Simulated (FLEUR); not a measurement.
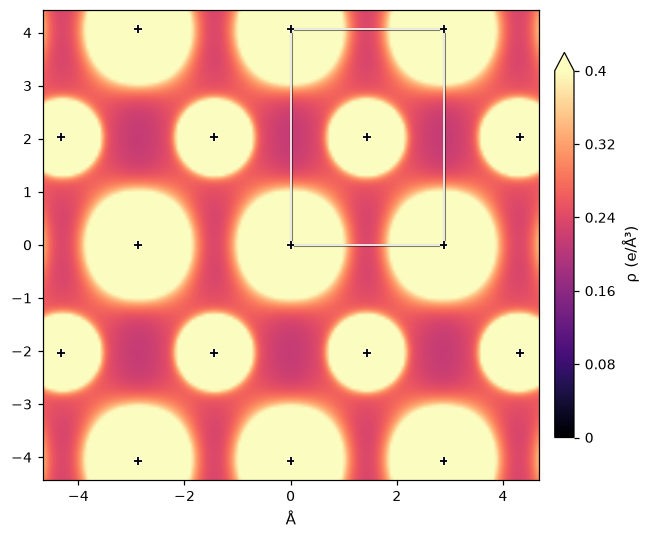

The total electron density on a plane through atoms (crosses mark nuclei in the plane).

All numbers below come from Kohn-Sham DFT of a periodic cell, PBEsol, all-electron (FLEUR).

Candidates:
A. TiSi, a = 3.76 Å, b = 3.61 Å, c = 4.28 Å, α = 90.00°, β = 90.00°, γ = 90.00°. Space group Amm2; a structure from a database of computed crystals, not necessarily the ambient phase; changed on purpose from its base cell (strain component 1 = -0.01).
B. AlNi, a = 2.88 Å, b = 2.88 Å, c = 2.88 Å, α = 90.00°, β = 90.00°, γ = 90.00°. Space group Pm-3m; spin-polarised.
C. Ge, a = 4.00 Å, b = 4.00 Å, c = 6.60 Å, α = 90.00°, β = 90.00°, γ = 120.00°. Space group P6₃/mmc; a structure from a database of computed crystals, not necessarily the ambient phase.

Q: Which candidate gave the map?

A: Candidate B: AlNi on the (101) plane of the conventional cell, which holds Ni and Al. Al–Ni (2.50 Å): ρ is about 0.3 e/Å³ halfway, with its minimum of 0.27 e/Å³ about 1.0 Å from Al.

Time and hardware: 3 timed runs behind this (PBEsol single point; inputs of 2 to 4 atoms) took 2 to 3.9 min of wall time each, on 1 to 4 threads or MPI ranks of Arm Neoverse V2. Launch command of the longest: `inpgen -f crystal.txt -profile fastHighL; fleur_MPI`. The hosts were shared with other jobs.
